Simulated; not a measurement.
# Mg2C3: single-point calculation

The run: single-point calculation of Mg2C3 (C2/m, 5 atoms in the cell). Method and program: DFT PBEsol, scalar-relativistic, plane waves, PAW, no spin polarisation.

The structure derives from an entry of the Crystallography Open Database. It belongs to a series of runs on one base structure; here: band edges sought over the zone. Figures and captions count atoms from 1; the log counts them from 0 in places.

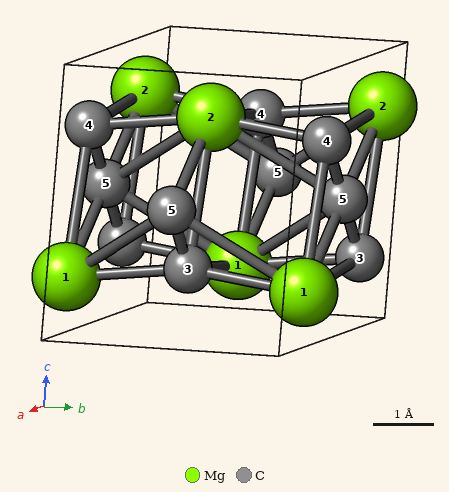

**Figure 1.** The structure as given in the input (ball-and-stick view of the cell 2 times as large as that of the calculation, set on its symmetry axes, seen slightly off an axis; atoms are numbered from 1 in the order of the input). An atom can appear more than once, as a periodic image.

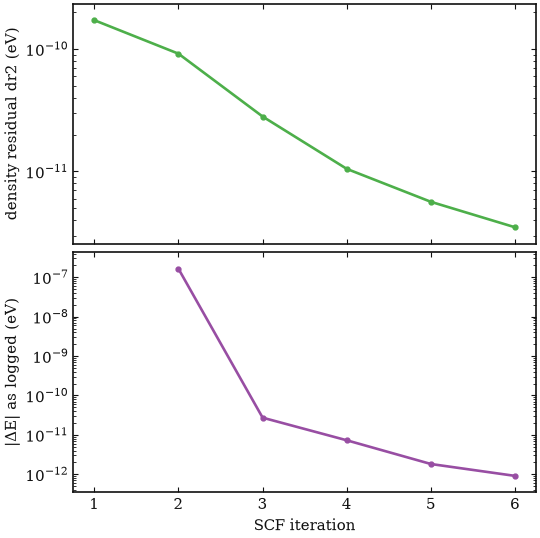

**Figure 2.** Convergence of the self-consistent field: density residual dr2 and size of the energy change against the SCF iteration. The residual falls at every step.

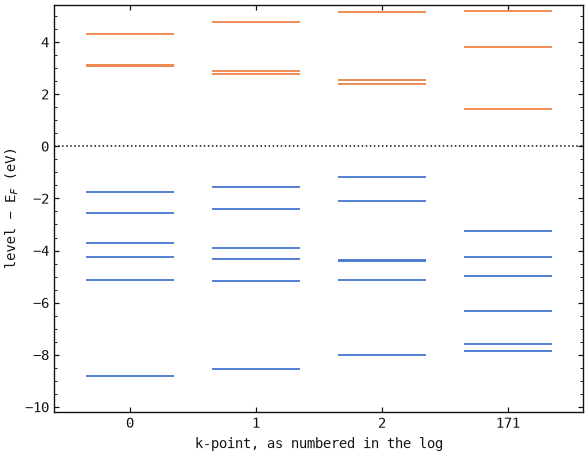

**Figure 3.** Kohn–Sham levels near the Fermi level (dotted) at the few k-points that the log prints; levels within 0.02 eV of each other stand side by side. Among these points the highest filled and lowest empty levels are 2.63 eV apart; the gap on the full mesh, 1.74 eV, has an edge at a point that isn't printed.

The input and output of the run follow.

Input
```yaml
crystal:
  lattice:
    - [2.2663510981, -2.1712922823, 0.040461371]
    - [2.2663510981, 2.1712922823, 0.040461371]
    - [-1.069870865, 0.0, 4.5393284977]
  atoms:
    - { symbol: Mg, position: [0.8084443606, 0.8084443606, 0.2054743098] }
    - { symbol: Mg, position: [0.1915556394, 0.1915556394, 0.7945256902] }
    - { symbol: C, position: [0.2923208903, 0.2923208903, 0.2592905267] }
    - { symbol: C, position: [0.7076791097, 0.7076791097, 0.7407094733] }
    - { symbol: C, position: [0.5, 0.5, 0.5] }
basis:
  ecutwfc: 420
kpoints:
  mp_grid: { grid: [10, 10, 6] }
  band_path: { path: [VBM, CBM], npoints: 2 }
hamiltonian:
  xc: pbesol
scf:
  occupations: { method: gaussian, width: 0.02 }
output:
  forces: true
  stress: true
  eigenvalues: true
checkpoint:
  read: start.run
  write: ck
  compress: false
  write_wavefunctions: false
  write_every: 100000
```

Launch command:
```bash
dft run input.yaml --threads 1 --pin off --max-ram 2560MiB --backend cpu --events-out ev --progress --plain --runs-dir out
```

The program's output
```
Engine: dft, aarch64-unknown-linux-gnu
Pseudopotentials: kind: paw
Pseudopotential: Mg, paw, valence charge 10, recommended cutoff 420 eV (normal), Mg.paw
Pseudopotential: C, paw, valence charge 4, recommended cutoff 420 eV (normal), C.paw
Functional definition: PBEsol
  exchange = pbesol_x
  correlation = pbesol_c
Crystal: 5 atoms, lattice volume = 44.863 Å³
Basis set: ecut = 420 eV, 881 PW (Γ), exchange–correlation on 48×48×64 points (8 copies of the dense FFT grid, shifted against one another)
Bands: 21, of which v1, the nominal top of the filled ones, is band 16 counted from 1 (15 counted from 0)
Symmetry: 4 space group operations
Space group: C2/m (ITA 12), of the structure as read, at distance tolerance 3.6e-5 Å
k-points: 172 of 600
Non-local potential: Mg, projectors of the file, l = 0: 3, l = 1: 2, l = 2: 1
Non-local potential: C, projectors of the file, l = 0: 2, l = 1: 2, l = 2: 1
PAW form: soft (Blöchl's): semilocal exchange-correlation on the pseudo side does not see the compensation charge
PAW frozen core: Mg, regenerated for the run's functional, and the local potential with it (the file was generated under x = pbe(κ = 0.804, μ = 0.2195149727645171), c = pbe(β = 0.06672455060314922))
PAW frozen core: C, regenerated for the run's functional, and the local potential with it (the file was generated under x = pbe(κ = 0.804, μ = 0.2195149727645171), c = pbe(β = 0.06672455060314922))
PAW one-centre angular grid: Mg, 110 points (default); XC on 64 Gauss nodes
PAW one-centre angular grid: C, 110 points (default); XC on 64 Gauss nodes
Initial density: read from a saved state, or passed on in memory by an earlier SCF of this step, an earlier step, the calling program or the single point that the run made first
Initial wavefunctions: pseudopotential atomic-orbital guess
Functional: x = pbesol(κ = 0.804, μ = 0.12345679012345678), c = pbesol(β = 0.046)
iter 1 solved again at ethr=6.04e-8 eV; its pass at ethr=3.10e-3 eV (dr2=1.93e-5 eV) is discarded
SCF iter   1: F=—  HF=-4562.375775 eV  |F-HF|=—  |Δ(HF+E_count)|=         —  Δρ=8.72e-7  dr2=1.72e-10  ethr=6.04e-8  ⟨swp⟩=4.4  Hψ=27630  notcnv=0
eigensolver tolerance schedule: the retry pair's looser diagonalisation over-reported the residual by 112538.57 of it (diagonalisation noise at an unbounded share of the residual, at the tolerance the schedule requests for it); recorded, not acted on — ethr = c·dr2/N_el stays at c = 1.0e-1
preconditioner: auto → none  [insulator: Δε(μ)=1.742 eV  Ē_g=12.709 eV  σ=0.020 eV  W_gap=1.00  n_scr=10 (ndim 8)  ℏωp=22.2 eV  f_vac=0.000  D(μ)=0.00/eV (n_scr^D=0)  ε∞_Penn≈4.0]
iter 2 did not close the SCF: its close was put off for the readings that it lacked (scf_convergence_deferred on its scf_iter line)
SCF iter   2: F=-4562.375775 eV  HF=-4562.375775 eV  |F-HF|=7.28e-11  |Δ(HF+E_count)|=   1.64e-7  Δρ=5.49e-7  dr2=9.16e-11  ethr=1.00e-12  ⟨swp⟩=3.7  Hψ=9433  notcnv=0
iter 3 did not close the SCF: its close was put off for the readings that it lacked (scf_convergence_deferred on its scf_iter line)
SCF iter   3: F=-4562.375775 eV  HF=-4562.375775 eV  |F-HF|=2.00e-11  |Δ(HF+E_count)|=  2.73e-11  Δρ=3.32e-7  dr2=2.81e-11  ethr=1.00e-12  ⟨swp⟩=1.0  Hψ=3612  notcnv=0
iter 4 did not close the SCF: its close was put off for the readings that it lacked (scf_convergence_deferred on its scf_iter line)
SCF iter   4: F=-4562.375775 eV  HF=-4562.375775 eV  |F-HF|=7.28e-12  |Δ(HF+E_count)|=  7.28e-12  Δρ=2.11e-7  dr2=1.05e-11  ethr=1.00e-12  ⟨swp⟩=1.0  Hψ=3612  notcnv=0
iter 5 did not close the SCF: its close was put off for the readings that it lacked (scf_convergence_deferred on its scf_iter line)
SCF iter   5: F=-4562.375775 eV  HF=-4562.375775 eV  |F-HF|=4.55e-12  |Δ(HF+E_count)|=  1.82e-12  Δρ=1.59e-7  dr2=5.65e-12  ethr=1.00e-12  ⟨swp⟩=1.0  Hψ=3612  notcnv=0
SCF iter   6: F=-4562.375775 eV  HF=-4562.375775 eV  |F-HF|=2.73e-12  |Δ(HF+E_count)|=  9.09e-13  Δρ=1.25e-7  dr2=3.50e-12  ethr=1.00e-12  ⟨swp⟩=1.0  Hψ=7988  notcnv=0
SCF 1 converged in 6 iterations: F = -4562.375775 eV  dr2 = 3.50e-12
  greatest PAW one-centre occupation: 1.000 electrons in one spin orbital (limit 2), on the Mg atom at site 1 (counted from 0), in its partial waves of l = 0
NSCF: frozen V_eff on 68 k-points
NSCF: frozen V_eff on 68 k-points
NSCF: frozen V_eff on 68 k-points
NSCF: frozen V_eff on 68 k-points
NSCF: frozen V_eff on 68 k-points
NSCF: frozen V_eff on 68 k-points
NSCF: frozen V_eff on 12 k-points
NSCF: frozen V_eff on 9 k-points
NSCF: frozen V_eff on 50 k-points
NSCF: frozen V_eff on 26 k-points
NSCF: frozen V_eff on 29 k-points
NSCF: frozen V_eff on 13 k-points
NSCF: frozen V_eff on 2 k-points
NSCF: frozen V_eff on 10 k-points
NSCF: frozen V_eff on 10 k-points
NSCF: frozen V_eff on 4 k-points
NSCF: frozen V_eff on 12 k-points
NSCF: frozen V_eff on 5 k-points
NSCF: frozen V_eff on 2 k-points
NSCF: frozen V_eff on 1 k-points
NSCF: frozen V_eff on 3 k-points
SCF converged after 6 iterations
Free energy (F): -4562.375775 eV
Harris-Foulkes:  -4562.375775 eV  (|F-HF|=2.73e-12)
Internal energy: -4562.375775 eV  (E = F + TS)
E sigma→0 (E₀):  -4562.375775 eV
Fermi energy:    11.298197 eV
--- Per-component energies (eV) ---
  E_band       = -562.158162
  E_kinetic    = 435.428034
  E_local      = -3028.595526  (includes V_loc(G=0)·N_el)
  E_nonlocal   = 275.588310
  E_hartree    = 1042.680679
  E_xc         = -206.884891
  E_vxc        = -260.838883  (∫ρ·V_xc dr)
  E_paw        = -846.309241  (= ΣΔE_a)
  E_vpaw       = -69.101443  (= ΣTr[D̂ρ^β])
  E_aug_tail   = 0.000011  (compensation charges beyond the density's cutoff)
  E_ewald      = -2234.464176
  E_core_change = 0.181026  (= ΣΔE_core)
  E_smearing   = -0.000000  (= −TS)
  E_closure    = 0.000000  (closes the sum)
  Σ components = -4562.375775   (vs F -4562.375775, Δ=0.00e0)
--- Forces (eV/Å), atoms counted from 1 ---
  atom   1  Mg     0.00237150     0.00000000     0.00054581
  atom   2  Mg    -0.00237150     0.00000000    -0.00054581
  atom   3  C      0.00004458     0.00000000    -0.00026680
  atom   4  C     -0.00004458     0.00000000     0.00026680
  atom   5  C      0.00000000     0.00000000     0.00000000
  max |Σ_I F_I| component: 4.40e-19 eV/Å
--- Stress (GPa, compression-positive) ---
       30.006101       0.000000      -0.004957
        0.000000      30.033345       0.000000
       -0.004958       0.000000      29.922821
  P = ⅓ Tr σ = 29.9874 GPa (299.874 kbar)
--- Band table (eV; the first three rows and the last of 172) ---
  k-point 0: bands = ["-63.7222", "-63.7116", "-30.7341", "-30.6752", "-30.6739", "-30.6472", "-30.6466", "-30.6206", "-6.4659", "-2.0365", "2.4826", "6.1522", "7.0443", "7.5927", "8.7247", "9.5431", "14.3678", "14.4106", "15.6225", "18.6571", "19.6212"]
  k-point 1: bands = ["-63.7217", "-63.7121", "-30.7309", "-30.6807", "-30.6700", "-30.6490", "-30.6469", "-30.6203", "-6.4089", "-2.2426", "2.7514", "6.1362", "6.9886", "7.4032", "8.8884", "9.7237", "14.0619", "14.1852", "16.0556", "18.0494", "19.8299"]
  k-point 2: bands = ["-63.7208", "-63.7131", "-30.7230", "-30.6884", "-30.6669", "-30.6527", "-30.6473", "-30.6198", "-6.2843", "-2.6263", "3.2846", "6.1600", "6.8908", "6.9507", "9.2186", "10.1073", "13.6903", "13.8470", "16.4428", "17.0000", "19.8989"]
  k-point 171: bands = ["-63.7153", "-63.7127", "-30.7192", "-30.7066", "-30.6732", "-30.6715", "-30.6702", "-30.6391", "-4.6366", "-1.8012", "3.4454", "3.7300", "4.9946", "6.3342", "7.0640", "8.0634", "12.7389", "15.1224", "16.4764", "18.6949", "19.2045"]
```

Results in brief

- outcome: converged
- space group (tolerance 0.01 Å): C2/m (12)
- electrons treated: 32
- free energy: −4562.3758 eV
- Fermi energy: 11.298 eV
- gap on the k-point mesh: 1.74 eV
- gap on the band path: 1.74 eV
- pressure: 29.99 GPa
- largest force (length of the vector): 0.002 eV/Å
- hardware: 1 thread of Arm Neoverse V2, 24 GiB of memory available, shared host
- wall time: 16 s
- peak memory: 0.38 GiB

Remarks

The cell is under a pressure of 30 GPa at this level, so it is not at its volume of zero pressure.
